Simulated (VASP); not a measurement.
## SiO$_{2}$: optical-spectrum calculation (part 4 of 4)

Continued. System: SiO$_{2}$ (P3₂21, 9 atoms in the cell). Method: Kohn-Sham DFT of a periodic cell, r2SCAN, VASP PAW PBE potentials, recommended, no spin polarisation (VASP 6.6.1); cutoff 520 eV, 6×6×5 k-mesh, Gaussian smearing of 0.1 eV. The structure derives from a Materials Project entry.

Geometry of the input (Å; fractional positions):
```
4.9166  0.0000  0.0000
-2.4583  4.2579  0.0000
0.0000  0.0000  5.4316
Si 0.4688  0.0000  0.6667
Si 0.0000  0.4688  0.3333
Si 0.5312  0.5312  0.0000
O  0.7314  0.1445  0.4522
O  0.8555  0.5869  0.1188
O  0.4131  0.2686  0.7855
O  0.1445  0.7314  0.5478
O  0.5869  0.8555  0.8812
O  0.2686  0.4131  0.2145
```

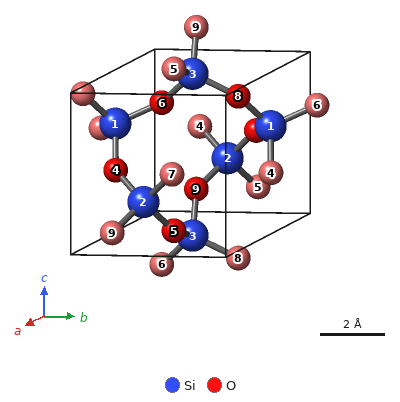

*The structure as given in the input (ball-and-stick view of the cell of the calculation, seen at an oblique angle; neighbours outside the cell are drawn fainter; atoms are numbered from 1 in the order of the input).*

Parts of OUTCAR, continued:
```
    42.81427     0.81885     0.81885     0.81312    -0.00000    -0.00000    -0.00000
    43.31797     0.82417     0.82417     0.81864    -0.00000    -0.00000    -0.00000
    43.82167     0.82920     0.82920     0.82387    -0.00000    -0.00000    -0.00000
    44.32536     0.83399     0.83399     0.82883    -0.00000    -0.00000    -0.00000
    44.82906     0.83855     0.83855     0.83354    -0.00000    -0.00000    -0.00000
    45.33276     0.84289     0.84289     0.83804    -0.00000    -0.00000    -0.00000
    45.83646     0.84704     0.84704     0.84234    -0.00000    -0.00000    -0.00000
    46.34015     0.85101     0.85101     0.84644    -0.00000    -0.00000    -0.00000
    46.84385     0.85481     0.85481     0.85037    -0.00000    -0.00000    -0.00000
    47.34755     0.85845     0.85845     0.85414    -0.00000    -0.00000    -0.00000
    47.85125     0.86195     0.86195     0.85775    -0.00000    -0.00000    -0.00000
    48.35494     0.86531     0.86531     0.86122    -0.00000    -0.00000    -0.00000
    48.85864     0.86853     0.86853     0.86455    -0.00000    -0.00000    -0.00000
    49.36234     0.87164     0.87164     0.86776    -0.00000    -0.00000    -0.00000
    49.86603     0.87462     0.87462     0.87084    -0.00000    -0.00000    -0.00000
```

CONTCAR:
```
Si O
   1.00000000000000
     4.9165578099999996    0.0000000000000000    0.0000000000000000
    -2.4582789049999989    4.2578639626347856    0.0000000000000000
     0.0000000000000000    0.0000000000000000    5.4316252499999997
  Si              O
     3     6
Direct
     0.4687982299999973    0.0000000000000000    0.6666666667000030
     0.0000000000000000    0.4687982299999973    0.3333333333666673
     0.5312017700000027    0.5312017700000027    0.0000000000333316
     0.7314397900000031    0.1445383599999985    0.4521804000000031
     0.8554616400000015    0.5869014299999975    0.1188470666666674
     0.4130985700000025    0.2685602099999969    0.7855137333333317
     0.1445383599999985    0.7314397900000031    0.5478195999999969
     0.5869014299999975    0.8554616400000015    0.8811529333333326
     0.2685602099999969    0.4130985700000025    0.2144862666666683

  0.00000000E+00  0.00000000E+00  0.00000000E+00
  0.00000000E+00  0.00000000E+00  0.00000000E+00
  0.00000000E+00  0.00000000E+00  0.00000000E+00
  0.00000000E+00  0.00000000E+00  0.00000000E+00
  0.00000000E+00  0.00000000E+00  0.00000000E+00
  0.00000000E+00  0.00000000E+00  0.00000000E+00
  0.00000000E+00  0.00000000E+00  0.00000000E+00
  0.00000000E+00  0.00000000E+00  0.00000000E+00
  0.00000000E+00  0.00000000E+00  0.00000000E+00
```

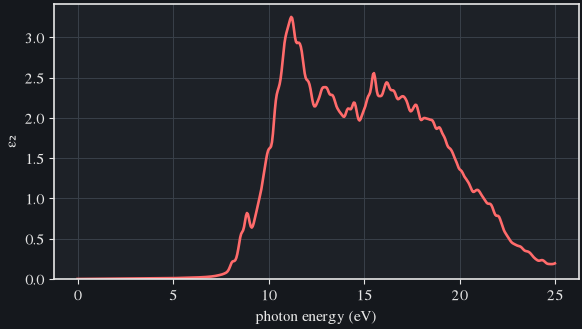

*Imaginary part of the dielectric function (first component that the program prints).*

The highest peak, 3.3, lies at 11.18 eV.

Summary:

```tsv
quantity	value
outcome	converged
space group (tolerance 0.01 Å)	P3₂21 (154)
electrons treated	48
free energy	−89.4297 eV
Fermi energy of the self-consistent step	1.013 eV
gap on the k-point mesh	6.60 eV
pressure	0.29 GPa
largest force (length of the vector)	0.020 eV/Å
wall time	8.3 min
peak memory	0.4 GiB
```

Hardware: one MPI rank of Intel Xeon Platinum 8488C (Sapphire Rapids). The host was shared with other jobs.
